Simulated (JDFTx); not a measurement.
## A series of single points on ZnO

System: ZnO (P6₃/mmc, 4 atoms in the cell).
Method: Kohn-Sham DFT of a periodic cell, PBEsol, PseudoDojo-SR-PBEsol-0.4.1-standard, no spin polarisation (JDFTx 1.7.0 (patched build)).

The 7 runs differ only in the geometry, by an even scaling of the cell at fixed fractional positions. The structure derives from a Materials Project entry.

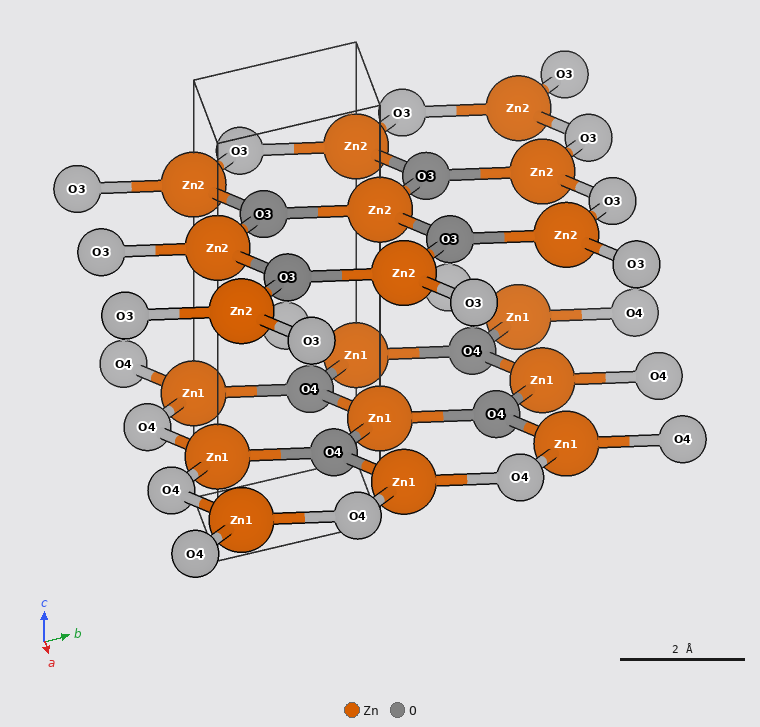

Figure 1. The structure of run 4 (ball-and-stick view of the cell of the calculation, repeated 2 × 2 × 1, seen at an oblique angle; neighbours outside the cell are drawn fainter; atoms are numbered from 1 in the order of the input). An atom can appear more than once, as a periodic image.

**Input of run 4**
```
lattice \
    6.2133574367    -3.1066787183     0.0000000000 \
    0.0000000000     5.3809253829     0.0000000000 \
    0.0000000000     0.0000000000    13.4745812992
coords-type Lattice
ion Zn     0.0000000000     0.0000000000     0.2500000000 1
ion Zn     0.0000000000     0.0000000000     0.7500000000 1
ion O      0.6666666667     0.3333333333     0.7500000000 1
ion O      0.3333333333     0.6666666667     0.2500000000 1

ion-species pseudo/Zn.upf
ion-species pseudo/O.upf
elec-cutoff 42 336
elec-ex-corr gga-PBEsol
kpoint-folding 9 9 4
elec-smearing Fermi 0.0018374661
elec-n-bands 34
electronic-SCF nIterations 100 energyDiffThreshold 1e-09
electronic-minimize nIterations 30 energyDiffThreshold 1e-7
forces-output-coords Cartesian

dump-name run.$VAR
dump End Ecomponents EigStats BandEigs Kpoints Forces Stress ElecDensity Dtot KEdensity
```

Command:
```bash
jdftx -c 1 -i ZnO.in -o ZnO.out
```

Run 6 differs from it as follows:
```diff
-    6.2133574367    -3.1066787183     0.0000000000 \
-    0.0000000000     5.3809253829     0.0000000000 \
-    0.0000000000     0.0000000000    13.4745812992
+    6.2951215163    -3.1475607581     0.0000000000 \
+    0.0000000000     5.4517351529     0.0000000000 \
+    0.0000000000     0.0000000000    13.6518987558
```

**Results, with one run withheld**

```csv
run,volume per atom (Å³),"free energy per atom, from the lowest run given (meV)",pressure (GPa),gap on the mesh (eV)
1,15.688,0.00,0.92,0.83
2,16.022,0.29,−1.21,0.83
3,16.356,4.78,−3.10,0.83
4,16.689,13.00,−4.81,0.83
5,17.023,24.56,−6.31,0.83
6,17.357,?,?,?
7,17.691,56.26,−8.85,0.83
```

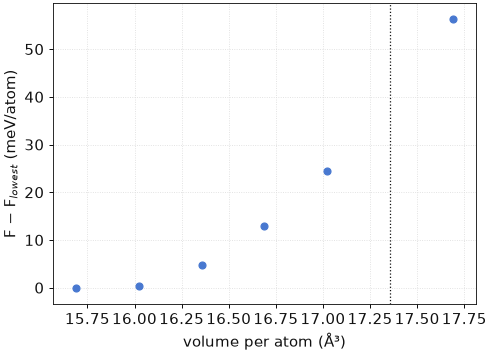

Figure 2. Free energy per atom of the runs given; the dotted line marks run 6.

Fit the runs given and predict run 6.

A cubic polynomial in V^(−2/3) (the Birch–Murnaghan form), fitted to the 6 runs given, misses them by under 0.01 meV per atom. With x = V^(−2/3) − 0.15394 Å⁻², it reads F = 9.3143 − 4160.1 x + 4.4061e+05 x² + 7.8688e+05 x³ (meV per atom). At run 6 it gives 39.09 meV per atom, and the run itself gives 39.08. The slope of the fit gives a pressure −dF/dV of −7.63 GPa there, and the run prints −7.65 GPa. The fit has its minimum at 15.832 Å³ per atom, where V d²F/dV² gives 102 GPa. Cell shape and fractional positions are held, so this is the stiffness under even scaling; the relaxed bulk modulus wasn't computed and can be far lower in a crystal of layers, chains or molecules like this one.

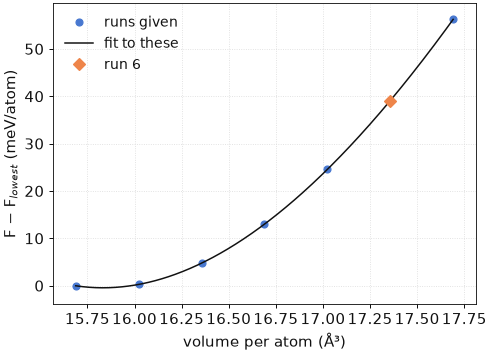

Figure 3. The fit and the withheld run.

**Some lines of the output (run 6)**
```
[...]
unit cell volume = 468.524
     Etot =     -444.9517447263893928
        F =     -444.9517449382176437
	HOMO-LUMO gap: +0.030530
	Optical gap  : +0.030530 at state 0 ( [ +0.000000 +0.000000 +0.000000 ] spin 0 )
```

Run times: 7 timed runs behind this (PBEsol equation of state; inputs of 4 atoms) needed 4.7 to 6.5 min of wall time each (median 6.2 min), on one thread of Arm Neoverse V1. The hosts were shared with other jobs, which can slow a run.
